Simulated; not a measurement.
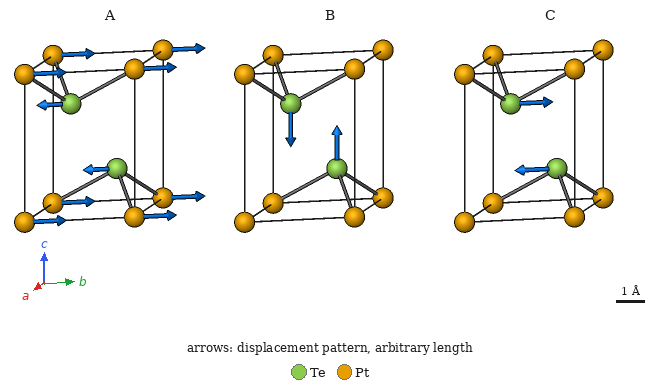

Modes of a crystal of Te$_{2}$Pt, space group P-3m1 (No. 164), at the zone centre (one member of each degenerate set). Displacements are drawn as blue arrows; their common scale and sign are arbitrary. Style: ball-and-stick. Shown: the cell of the calculation, slightly off an axis.

All numbers below come from an electronic-structure code, DFT PBE, scalar-relativistic, plane waves, PAW.

The frequencies depend somewhat on the k-mesh and the smearing.

> Which are infrared-active and which Raman-active?

A is E_u, infrared-active by symmetry (161 cm⁻¹). B is A₁g, Raman-active by symmetry (142 cm⁻¹). C is E_g, Raman-active by symmetry (101 cm⁻¹). The crystal has a centre of inversion, so no mode is both. In a metal the free carriers screen the infrared response.

Limits of the set-up: without a dispersion correction the spacing of layers or molecules that only dispersion holds together is unreliable.

The PBE phonon run behind this took 14 min on one thread of Intel Xeon 6975P-C (Granite Rapids), with a peak memory of 1.9 GiB. The host was shared with other jobs. The program was a development build.
